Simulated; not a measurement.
## Ti₃AlN: single-point calculation (part 1 of 2)

System: Ti₃AlN (5 atoms in the cell).
Method: DFT, r2SCAN, plane waves, PAW, Ueff = 20 eV on Ti d, spin-polarised.

The structure derives from a Materials Project entry. Some settings of this run were made unusual or wrong on purpose.

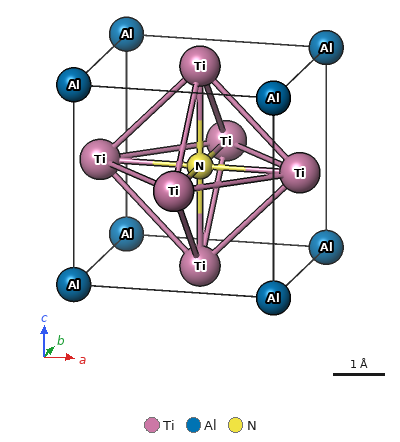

*The input geometry (ball-and-stick view of the cell of the calculation, seen slightly off an axis).*

Input
```yaml
crystal:
  lattice:
    - [4.1266695298, 0.0, 0.0]
    - [0.0, 4.1266695298, 0.0]
    - [0.0, 0.0, 4.1266695298]
  atoms:
    - { symbol: Ti, position: [0.5, 0.0, 0.5], spin: 1.0 }
    - { symbol: Ti, position: [0.5, 0.5, 0.0], spin: 1.0 }
    - { symbol: Ti, position: [0.0, 0.5, 0.5], spin: 1.0 }
    - { symbol: Al, position: [0.0, 0.0, 0.0] }
    - { symbol: "N", position: [0.5, 0.5, 0.5] }
basis:
  ecutwfc: 500
kpoints:
  mp_grid: { grid: [10, 10, 10] }
hamiltonian:
  xc: r2scan
  hubbard: { sites: [{ species: Ti, l: d, u_eff: 20.0 }] }
scf:
  occupations: { method: gaussian, width: 0.1 }
  max_iter: 75
output:
  forces: true
  eigenvalues: true
  stress: true
magnetization:
  spin_polarized: true
```

Command:
```bash
dft run input.yaml --threads 1 --pin off --max-ram 2560MiB --backend cpu --events-out ev --progress --plain --runs-dir out
```

Output
```
Ti: projections on atomic orbitals take those of the free atom [Ne] 3s2 3p6 3d2 4s2, of charge +0.00 (hamiltonian.pseudopotentials.projection_atoms); the dataset's partial waves leave at most 4.1e-7 of an orbital's norm unspanned inside its sphere
Al: projections on atomic orbitals take those of the free atom [Ne] 3s2 3p1, of charge +0.00 (hamiltonian.pseudopotentials.projection_atoms); the dataset's partial waves leave at most 3.3e-8 of an orbital's norm unspanned inside its sphere
N: projections on atomic orbitals take those of the free atom [He] 2s2 2p3, of charge +0.00 (hamiltonian.pseudopotentials.projection_atoms); the dataset's partial waves leave at most 9.3e-9 of an orbital's norm unspanned inside its sphere
Engine: dft, x86_64-unknown-linux-gnu
Pseudopotentials: kind: paw
Pseudopotential: Ti, paw, valence charge 12, recommended cutoff 500 eV (meta_gga), Ti.paw
Pseudopotential: Al, paw, valence charge 3, recommended cutoff 500 eV (meta_gga), Al.paw
Pseudopotential: N, paw, valence charge 5, recommended cutoff 500 eV (meta_gga), N.paw
Functional definition: r2SCAN
  parameter k0 = 0.174
  parameter k1 = 0.065
  parameter a1 = 4.9479
  exchange = r2scan_x(k0 = k0, k1 = k1, a1 = a1)
  correlation = r2scan_c
Crystal: 5 atoms, lattice volume = 70.275 Å³
Basis set: ecut = 500 eV, 1791 PW (Γ), exchange–correlation on 128×128×128 points (64 copies of the dense FFT grid, shifted against one another)
Bands: 29, of which v1, the nominal top of the filled ones, is band 22 counted from 1 (21 counted from 0)
Symmetry: 48 space group operations
Space group: Pm-3m (ITA 221), of the structure as read, at distance tolerance 4.1e-5 Å
Magnetic group: BNS 221.92 (UNI 1594), of the structure as read, at distance tolerance 4.1e-5 Å
k-points: 56 of 1000
Non-local potential: Ti, projectors of the file, l = 0: 3, l = 1: 2, l = 2: 3, l = 3: 1
Non-local potential: Al, projectors of the file, l = 0: 2, l = 1: 2, l = 2: 1
Non-local potential: N, projectors of the file, l = 0: 2, l = 1: 2, l = 2: 1
PAW form: soft (Blöchl's): semilocal exchange-correlation on the pseudo side does not see the compensation charge
PAW frozen core: Ti, regenerated for the run's functional (the file was generated under x = pbe(κ = 0.804, μ = 0.2195149727645171), c = pbe(β = 0.06672455060314922))
PAW frozen core: Al, regenerated for the run's functional (the file was generated under x = pbe(κ = 0.804, μ = 0.2195149727645171), c = pbe(β = 0.06672455060314922))
PAW frozen core: N, regenerated for the run's functional (the file was generated under x = pbe(κ = 0.804, μ = 0.2195149727645171), c = pbe(β = 0.06672455060314922))
PAW one-centre angular grid: Ti, 590 points (default); XC on 160 Gauss nodes
PAW one-centre angular grid: Al, 302 points (default); XC on 160 Gauss nodes
PAW one-centre angular grid: N, 302 points (default); XC on 160 Gauss nodes
Initial density: superposition of atomic densities (chi_scale 0.1, normalization cell, long waves kept (reshape's long-wave potential 0.01 eV rms))
Starting moments: Σ|m| = 3 μB on 3 of 5 sites
Initial wavefunctions: pseudopotential atomic-orbital guess
Functional: x = r2scan, c = r2scan; τ floored in thin density (d = 2e-4 eV/Å³)
```

The run behind this (5 atoms in its input) took 51 s (wall time) on one thread of Intel Xeon 6975P-C (Granite Rapids), with a peak memory of 0.87 GiB. The host was shared with other jobs. The program was a development build.
